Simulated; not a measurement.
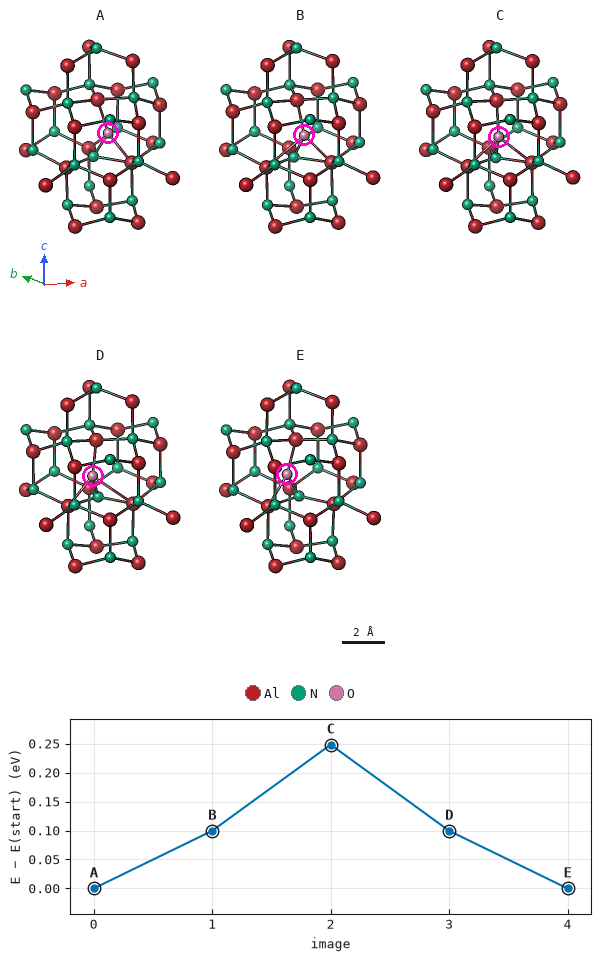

A nudged-elastic-band calculation for a defect cell of composition Al₁₆N₁₆O (33 atoms in the cell). Images are numbered from 0 (start) to 4 (end). Frames A to E are images 0, 1, 2, 3, 4. The picture is a ball-and-stick view of the atoms within 4.7 Å of the middle of the path, seen from a free direction. The moving atom is ringed, with any periodic copies. Bonds to atoms that aren't drawn are left out.

Theory: DFT PBE, scalar-relativistic, plane waves, PAW. Run with plane-wave cutoff 420 eV; k-point mesh 2 × 2 × 2; Gaussian smearing 0.02 eV; 3 movable images; climbing image.

Describe the mechanism and the energy profile.

Answer. The O atom travels furthest, 1.04 Å from end to end, along −a, on a path that bends up to 0.28 Å away from the straight line. At the highest image its nearest neighbour (N) is 1.50 Å away, against 1.47 Å at the start, and the surrounding atoms stand up to 0.15 Å off the mean of their end positions. The barrier is about 0.248 eV in both directions, with image 2 at the top; the ends have the same energy. The band converged in 8 iterations. The largest component of the band force went from 4.7 to 0.018 eV/Å. The climbing image converged on the top of the path. Its curvatures weren't checked.

Limits of the set-up: the periodic images lie only 6.3 Å apart, so the values are limited by the cell's size.

Cost: 100 s on 4 threads of Arm Neoverse V2, on a shared host, peak memory 1.7 GiB.
